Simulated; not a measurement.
**Cu: geometry relaxation (part 1 of 2)**

System: Cu (2 atoms in the cell).
Method: DFT r2SCAN, scalar-relativistic, plane waves, PAW, no spin polarisation.

The structure derives from a Materials Project entry. It belongs to a series of runs on one base structure; here: uniaxial strain along c, a, b and atoms relaxed: +6.0 %. Figures and captions count atoms from 1; the log counts them from 0 in places.

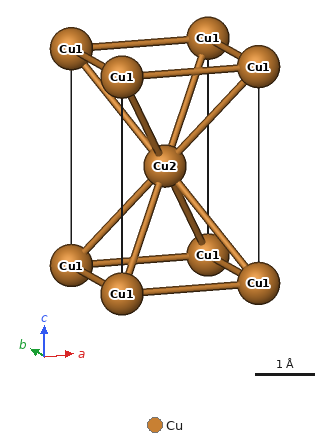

**Figure 1.** The structure as given in the input (ball-and-stick view of the cell of the calculation, seen slightly off an axis; atoms are numbered from 1 in the order of the input). An atom can appear more than once, as a periodic image. Near neighbours in the periodic cell (some may lie outside the picture): Cu has 12 Cu at 2.49 to 2.59 Å.

## Input file
```yaml
crystal:
  lattice:
    - [1.7615061488, 1.7615061488, 0.0]
    - [-1.7615061488, 1.7615061488, 0.0]
    - [0.0, 0.0, 3.7912619649]
  atoms:
    - { symbol: Cu, position: [0.0, 0.0, 0.0] }
    - { symbol: Cu, position: [0.5, 0.5, 0.5] }
basis:
  ecutwfc: 500
kpoints:
  mp_grid: { grid: [20, 20, 14] }
hamiltonian:
  xc: r2scan
scf:
  occupations: { method: gaussian, width: 0.1 }
output:
  forces: true
  stress: true
  eigenvalues: true
relax:
  adjacent_minimum: "off"
  f_tol: 0.008
  max_steps: 40
  cell: { stress_tol: 0.015, fix: [c, angles] }
```

Hardware: 1 thread of Arm Neoverse V2, 24 GiB of memory available, shared host.

Launched with:
```bash
dft run input.yaml --threads 1 --pin off --max-ram 2560MiB --backend cpu --events-out ev --progress --plain --runs-dir out
```

## Log
```
Engine: dft, aarch64-unknown-linux-gnu
Pseudopotentials: kind: paw
Pseudopotential: Cu, paw, valence charge 19, recommended cutoff 500 eV (meta_gga), Cu.paw
Functional definition: r2SCAN
  parameter k0 = 0.174
  parameter k1 = 0.065
  parameter a1 = 4.9479
  exchange = r2scan_x(k0 = k0, k1 = k1, a1 = a1)
  correlation = r2scan_c
Crystal: 2 atoms, lattice volume = 23.528 Å³
Basis set: ecut = 500 eV, 617 PW (Γ), exchange–correlation on 80×80×120 points (64 copies of the dense FFT grid, shifted against one another)
Bands: 23, of which v1, the nominal top of the filled ones, is band 19 counted from 1 (18 counted from 0)
Symmetry: 32 space group operations
Space group: I4/mmm (ITA 139), of the structure as read, at distance tolerance 2.9e-5 Å
k-points: 528 of 5600
Non-local potential: Cu, projectors of the file, l = 0: 3, l = 1: 2, l = 2: 3, l = 3: 1
PAW form: soft (Blöchl's): semilocal exchange-correlation on the pseudo side does not see the compensation charge
PAW frozen core: Cu, regenerated for the run's functional (the file was generated under x = pbe(κ = 0.804, μ = 0.2195149727645171), c = pbe(β = 0.06672455060314922))
PAW one-centre angular grid: Cu, 590 points (default); XC on 160 Gauss nodes
Initial density: superposition of atomic densities (neutral atoms: chi_scale 0, normalization atom), corrected by the library's trained network
Initial wavefunctions: pseudopotential atomic-orbital guess
Functional: x = r2scan, c = r2scan; τ floored in thin density (d = 2e-4 eV/Å³)
SCF iter   1: F=—  HF=-13262.487547 eV  |F-HF|=—  |Δ(HF+E_count)|=         —  Δρ=4.05e-2  dr2=2.11e-1  dr2_τ=1.66e-3  ethr=1.77e-3  ⟨swp⟩=4.9  Hψ=44210  notcnv=0
preconditioner: auto → none  [metal: Δε(μ)=0.030 eV  Ē_g=11.403 eV  σ=0.100 eV  W_gap=0.16  n_scr=6 (ndim 8)  ℏωp=35.9 eV  f_vac=0.000  D(μ)=0.74/eV (n_scr^D=2)  sad-step TF]
SCF iter   2: F=—  HF=-13262.465001 eV  |F-HF|=—  |Δ(HF+E_count)|=   2.25e-2  Δρ=1.15e-2  dr2=1.10e-2  dr2_τ=2.44e-3  ethr=5.56e-4  ⟨swp⟩=2.0  Hψ=23802  notcnv=0  defer=104
SCF iter   3: F=—  HF=-13262.451168 eV  |F-HF|=—  |Δ(HF+E_count)|=   1.38e-2  Δρ=6.31e-3  dr2=6.26e-3  dr2_τ=4.92e-5  ethr=2.89e-5  ⟨swp⟩=2.0  Hψ=24058  notcnv=0  defer=104
SCF iter   4: F=—  HF=-13262.449296 eV  |F-HF|=—  |Δ(HF+E_count)|=   1.87e-3  Δρ=8.07e-4  dr2=4.29e-5  dr2_τ=3.70e-6  ethr=1.65e-5  ⟨swp⟩=1.9  Hψ=16379  notcnv=0  defer=104
SCF iter   5: F=—  HF=-13262.449405 eV  |F-HF|=—  |Δ(HF+E_count)|=   1.09e-4  Δρ=1.85e-4  dr2=1.90e-6  dr2_τ=8.69e-8  ethr=1.13e-7  ⟨swp⟩=2.0  Hψ=22347  notcnv=0  defer=104
SCF iter   6: F=—  HF=-13262.449414 eV  |F-HF|=—  |Δ(HF+E_count)|=   9.19e-6  Δρ=4.17e-5  dr2=1.52e-7  dr2_τ=4.52e-9  ethr=5.01e-9  ⟨swp⟩=2.0  Hψ=22091  notcnv=0  defer=104
SCF iter   7: F=-13262.449414 eV  HF=-13262.449414 eV  |F-HF|=1.36e-8  |Δ(HF+E_count)|=   1.34e-7  Δρ=9.42e-6  dr2=1.31e-8  dr2_τ=7.80e-11  ethr=2.63e-10  ⟨swp⟩=5.5  Hψ=49788  notcnv=0
SCF 1 converged in 7 iterations: F = -13262.449414 eV  dr2 = 1.31e-8
  greatest PAW one-centre occupation: 1.000 electrons in one spin orbital (limit 2), on the Cu atom at site 1 (counted from 0), in its partial waves of l = 0
relax step   1: F+E_penalty+E_count = -13262.44941433 eV  Δ(F+E_penalty+E_count) = +0.000e0 eV  max|allowed force component| = 2.219e-31 eV/Å  Δτ_max = 0.0000 Å  P = -4.013 GPa  Ω = 23.528 Å³  fix = [c, alpha, beta, gamma]  reactions: c -7.563 GPa  (7 SCF iters, dr2 threshold 1.00e-7 eV, accepted)
Crystal: 2 atoms, lattice volume = 23.387 Å³
Initial density: handed on by an earlier stage of this run
Initial wavefunctions: those handed on with the density
iter 1 solved again at ethr=3.20e-6 eV; its pass at ethr=3.10e-3 eV (dr2=1.21e-3 eV) is discarded
SCF iter   1: F=—  HF=-13262.449761 eV  |F-HF|=—  |Δ(HF+E_count)|=         —  Δρ=2.88e-3  dr2=1.19e-3  dr2_τ=9.54e-4  ethr=3.20e-6  ⟨swp⟩=2.7  Hψ=56391  notcnv=0
preconditioner: auto → none  [metal: Δε(μ)=0.016 eV  Ē_g=11.261 eV  σ=0.100 eV  W_gap=0.09  n_scr=6 (ndim 8)  ℏωp=36.0 eV  f_vac=0.000  D(μ)=0.77/eV (n_scr^D=2)]
SCF iter   2: F=—  HF=-13262.451555 eV  |F-HF|=—  |Δ(HF+E_count)|=   1.79e-3  Δρ=4.00e-3  dr2=1.96e-3  dr2_τ=1.33e-5  ethr=3.12e-6  ⟨swp⟩=2.0  Hψ=21185  notcnv=0
SCF iter   3: F=—  HF=-13262.451059 eV  |F-HF|=—  |Δ(HF+E_count)|=   4.97e-4  Δρ=1.30e-3  dr2=1.89e-4  dr2_τ=2.38e-6  ethr=3.12e-6  ⟨swp⟩=2.1  Hψ=16658  notcnv=0
SCF iter   4: F=—  HF=-13262.451016 eV  |F-HF|=—  |Δ(HF+E_count)|=   4.29e-5  Δρ=6.69e-5  dr2=2.92e-7  dr2_τ=1.71e-8  ethr=4.96e-7  ⟨swp⟩=2.0  Hψ=17583  notcnv=0
SCF iter   5: F=—  HF=-13262.451017 eV  |F-HF|=—  |Δ(HF+E_count)|=   1.33e-6  Δρ=9.96e-5  dr2=1.14e-6  dr2_τ=2.36e-9  ethr=5.26e-10  ⟨swp⟩=5.3  Hψ=53753  notcnv=0
SCF iter   6: F=—  HF=-13262.451017 eV  |F-HF|=—  |Δ(HF+E_count)|=   6.40e-8  Δρ=5.01e-5  dr2=3.19e-7  dr2_τ=8.81e-10  ethr=7.68e-10  ⟨swp⟩=2.0  Hψ=17965  notcnv=0
SCF iter   7: F=-13262.451017 eV  HF=-13262.451017 eV  |F-HF|=2.10e-8  |Δ(HF+E_count)|=   4.78e-8  Δρ=1.45e-5  dr2=2.70e-8  dr2_τ=7.00e-11  ethr=5.26e-10  ⟨swp⟩=3.9  Hψ=37388  notcnv=0
SCF 2 converged in 7 iterations: F = -13262.451017 eV  dr2 = 2.70e-8
relax step   2: F+E_penalty+E_count = -13262.45101700 eV  Δ(F+E_penalty+E_count) = -1.603e-3 eV  max|allowed force component| = 3.796e-30 eV/Å  Δτ_max = 0.0000 Å  P = -3.118 GPa  Ω = 23.387 Å³  energy of the carried Pulay correction = +7.677e-5 eV  fix = [c, alpha, beta, gamma]  reactions: c -6.918 GPa  (7 SCF iters, dr2 threshold 2.00e-7 eV, accepted)
Crystal: 2 atoms, lattice volume = 23.220 Å³
Basis set: ecut = 500 eV, 601 PW (Γ), exchange–correlation on 80×80×120 points (64 copies of the dense FFT grid, shifted against one another)
iter 1 solved again at ethr=4.49e-6 eV; its pass at ethr=3.10e-3 eV (dr2=1.71e-3 eV) is discarded
SCF iter   1: F=—  HF=-13262.449950 eV  |F-HF|=—  |Δ(HF+E_count)|=         —  Δρ=3.42e-3  dr2=1.66e-3  dr2_τ=1.35e-3  ethr=4.49e-6  ⟨swp⟩=2.7  Hψ=57148  notcnv=0
preconditioner: auto → none  [metal: Δε(μ)=0.012 eV  Ē_g=11.321 eV  σ=0.100 eV  W_gap=0.07  n_scr=6 (ndim 8)  ℏωp=36.1 eV  f_vac=0.000  D(μ)=0.78/eV (n_scr^D=2)]
SCF iter   2: F=—  HF=-13262.452478 eV  |F-HF|=—  |Δ(HF+E_count)|=   2.53e-3  Δρ=4.74e-3  dr2=2.72e-3  dr2_τ=1.88e-5  ethr=4.38e-6  ⟨swp⟩=2.0  Hψ=21099  notcnv=0
SCF iter   3: F=—  HF=-13262.451785 eV  |F-HF|=—  |Δ(HF+E_count)|=   6.93e-4  Δρ=1.53e-3  dr2=2.58e-4  dr2_τ=3.21e-6  ethr=4.38e-6  ⟨swp⟩=2.0  Hψ=16634  notcnv=0
SCF iter   4: F=—  HF=-13262.451717 eV  |F-HF|=—  |Δ(HF+E_count)|=   6.77e-5  Δρ=8.09e-5  dr2=4.29e-7  dr2_τ=2.45e-8  ethr=6.78e-7  ⟨swp⟩=2.0  Hψ=17581  notcnv=0
SCF iter   5: F=—  HF=-13262.451729 eV  |F-HF|=—  |Δ(HF+E_count)|=   1.16e-5  Δρ=1.20e-4  dr2=1.65e-6  dr2_τ=3.36e-9  ethr=5.26e-10  ⟨swp⟩=5.3  Hψ=54084  notcnv=0
SCF iter   6: F=—  HF=-13262.451729 eV  |F-HF|=—  |Δ(HF+E_count)|=   9.05e-8  Δρ=6.17e-5  dr2=4.78e-7  dr2_τ=1.30e-9  ethr=1.13e-9  ⟨swp⟩=2.0  Hψ=17949  notcnv=0
SCF iter   7: F=-13262.451729 eV  HF=-13262.451729 eV  |F-HF|=3.04e-8  |Δ(HF+E_count)|=   7.21e-8  Δρ=1.76e-5  dr2=3.92e-8  dr2_τ=9.89e-11  ethr=5.26e-10  ⟨swp⟩=4.1  Hψ=39115  notcnv=0
SCF 3 converged in 7 iterations: F = -13262.451729 eV  dr2 = 3.92e-8
relax step   3: F+E_penalty+E_count = -13262.45172902 eV  Δ(F+E_penalty+E_count) = -7.120e-4 eV  max|allowed force component| = 2.367e-30 eV/Å  Δτ_max = 0.0000 Å  P = -2.016 GPa  Ω = 23.220 Å³  energy of the carried Pulay correction = +1.681e-4 eV  fix = [c, alpha, beta, gamma]  reactions: c -6.120 GPa  (7 SCF iters, dr2 threshold 2.00e-7 eV, accepted)
Crystal: 2 atoms, lattice volume = 23.225 Å³
iter 1 solved again at ethr=5.15e-9 eV; its pass at ethr=3.10e-3 eV (dr2=1.96e-6 eV) is discarded
SCF iter   1: F=—  HF=-13262.451726 eV  |F-HF|=—  |Δ(HF+E_count)|=         —  Δρ=1.17e-4  dr2=1.92e-6  dr2_τ=1.12e-6  ethr=5.15e-9  ⟨swp⟩=2.3  Hψ=55018  notcnv=0
preconditioner: auto → none  [metal: Δε(μ)=0.015 eV  Ē_g=11.335 eV  σ=0.100 eV  W_gap=0.08  n_scr=6 (ndim 8)  ℏωp=36.1 eV  f_vac=0.000  D(μ)=0.78/eV (n_scr^D=2)]
SCF iter   2: F=—  HF=-13262.451728 eV  |F-HF|=—  |Δ(HF+E_count)|=   2.09e-6  Δρ=1.56e-4  dr2=2.96e-6  dr2_τ=2.17e-8  ethr=5.05e-9  ⟨swp⟩=2.0  Hψ=20881  notcnv=0
SCF iter   3: F=—  HF=-13262.451727 eV  |F-HF|=—  |Δ(HF+E_count)|=   8.25e-7  Δρ=1.09e-5  dr2=7.94e-9  dr2_τ=1.05e-10  ethr=5.05e-9  ⟨swp⟩=2.0  Hψ=17597  notcnv=0
SCF iter   4: F=-13262.451727 eV  HF=-13262.451727 eV  |F-HF|=2.20e-9  |Δ(HF+E_count)|=   1.75e-9  Δρ=4.01e-6  dr2=2.78e-9  dr2_τ=1.91e-11  ethr=8.63e-12  ⟨swp⟩=4.1  Hψ=43583  notcnv=0
SCF 4 converged in 4 iterations: F = -13262.451727 eV  dr2 = 2.78e-9
relax step   4: F+E_penalty+E_count = -13262.45172692 eV  Δ(F+E_penalty+E_count) = +2.100e-6 eV  max|allowed force component| = 1.750e-30 eV/Å  Δτ_max = 0.0000 Å  P = -2.049 GPa  Ω = 23.225 Å³  energy of the carried Pulay correction = +1.655e-4 eV  fix = [c, alpha, beta, gamma]  reactions: c -6.144 GPa  (4 SCF iters, dr2 threshold 3.28e-9 eV, accepted)
Initial wavefunctions: pseudopotential atomic-orbital guess (no wavefunctions were taken with the density)
iter 1 solved again at ethr=4.32e-10 eV; its pass at ethr=3.10e-3 eV (dr2=1.64e-7 eV) is discarded
SCF iter   1: F=—  HF=-13262.451571 eV  |F-HF|=—  |Δ(HF+E_count)|=         —  Δρ=2.59e-5  dr2=3.78e-8  dr2_τ=9.02e-8  ethr=4.32e-10  ⟨swp⟩=4.1  Hψ=86769  notcnv=0
preconditioner: auto → none  [metal: Δε(μ)=0.014 eV  Ē_g=11.334 eV  σ=0.100 eV  W_gap=0.08  n_scr=6 (ndim 8)  ℏωp=36.1 eV  f_vac=0.000  D(μ)=0.78/eV (n_scr^D=2)]
SCF iter   2: F=—  HF=-13262.451572 eV  |F-HF|=—  |Δ(HF+E_count)|=   1.03e-7  Δρ=3.59e-5  dr2=1.46e-7  dr2_τ=6.31e-9  ethr=9.95e-11  ⟨swp⟩=2.0  Hψ=22196  notcnv=0
SCF iter   3: F=—  HF=-13262.451572 eV  |F-HF|=—  |Δ(HF+E_count)|=   6.44e-8  Δρ=3.46e-5  dr2=1.51e-7  dr2_τ=1.97e-9  ethr=9.95e-11  ⟨swp⟩=2.0  Hψ=22212  notcnv=0
SCF iter   4: F=—  HF=-13262.451572 eV  |F-HF|=—  |Δ(HF+E_count)|=   4.66e-8  Δρ=1.11e-6  dr2=6.36e-11  dr2_τ=2.40e-11  ethr=9.95e-11  ⟨swp⟩=2.0  Hψ=21487  notcnv=0
SCF iter   5: F=—  HF=-13262.451572 eV  |F-HF|=—  |Δ(HF+E_count)|=  3.51e-10  Δρ=2.51e-7  dr2=4.86e-12  dr2_τ=1.35e-12  ethr=1.00e-12  ⟨swp⟩=2.3  Hψ=18449  notcnv=0
SCF iter   6: F=-13262.451572 eV  HF=-13262.451572 eV  |F-HF|=1.82e-12  |Δ(HF+E_count)|=  2.73e-11  Δρ=3.79e-8  dr2=1.57e-13  dr2_τ=1.48e-14  ethr=1.00e-12  ⟨swp⟩=5.0  Hψ=47794  notcnv=0
SCF 5 converged in 6 iterations: F = -13262.451572 eV  dr2 = 1.57e-13
relax step   5: F+E_penalty+E_count = -13262.45157154 eV  Δ(F+E_penalty+E_count) = +1.554e-4 eV  max|allowed force component| = 8.850e-30 eV/Å  Δτ_max = 0.0000 Å  P = -2.059 GPa  Ω = 23.225 Å³  fix = [c, alpha, beta, gamma]  reactions: c -6.152 GPa  stress off target by 1.29e-2 GPa on what of the cell is left free  SCF on the basis re-selected at this cell (its energy is not comparable with the rows above)  (6 SCF iters)
```

Run time: the r2SCAN cell relaxation behind this (2 atoms in its input) took 2.6 min of wall time on one thread of Arm Neoverse V2. The machine was shared, so the time is rough. The program was a development build.
